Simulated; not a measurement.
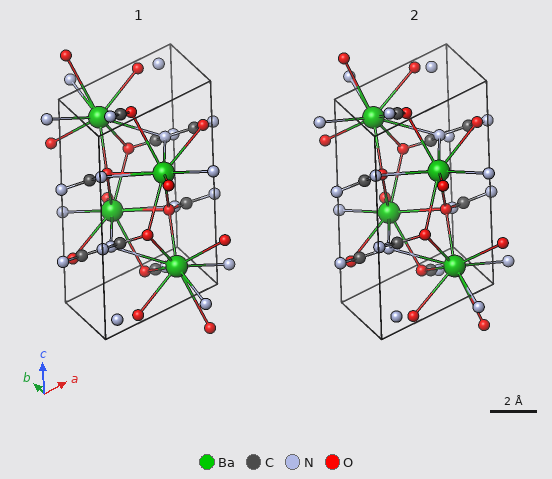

Two geometries of a crystal of BaC$_{2}$N$_{2}$O$_{2}$ (set up in P-1), drawn at one scale. One is the start of a relaxation, the other its converged end. A ball-and-stick model of the cell of the calculation, seen slightly off an axis.

Method: DFT, PBE, plane-wave PAW, default files, scalar-relativistic. Settings: plane-wave cutoff 420 eV; k-point mesh 4 × 4 × 3; occupations fermi dirac; smearing width 0.02 eV; no spin polarisation; atoms relaxed in a fixed cell; force threshold 0.02 eV/Å; at most 60 steps.

Which geometry has the lower energy?

Answer. Structure 2 is the relaxed one. The largest moves, 0.20 Å, are those of N atoms. By element the largest moves are N 0.20 Å, O 0.17 Å, C 0.15 Å, Ba 0.10 Å. The cell stays as it was. Near-neighbour distances that change, for instance: Ba–O 3.210 → 3.072 Å, Ba–O 3.092 → 2.964 Å, Ba–N 2.772 → 2.879 Å, Ba–O 2.853 → 2.922 Å. Among the angles between lasting bonds that change: Ba–O–C 122.1° → 112.2°, Ba–N–Ba 88.9° → 83.3°, Ba–O–C 100.2° → 105.5°. The space group stays P-1 (No. 2). After 8 geometry steps the energy has fallen by 12.6 meV per atom. Largest force component: 4.4 eV/Å at the start, 0.012 eV/Å at the end.

Run time: a run of the calculation behind this (28 atoms in its input) took 4.8 min of wall time on one thread of Intel Xeon 6975P-C (Granite Rapids), with a peak memory of 1.3 GiB. Command: `dft run input.yaml --threads 1 --pin off --max-ram 3072MiB --backend cpu --events-out ev --progress --plain --runs-dir out`. The host was shared, so the time is rough. The program was a development build.
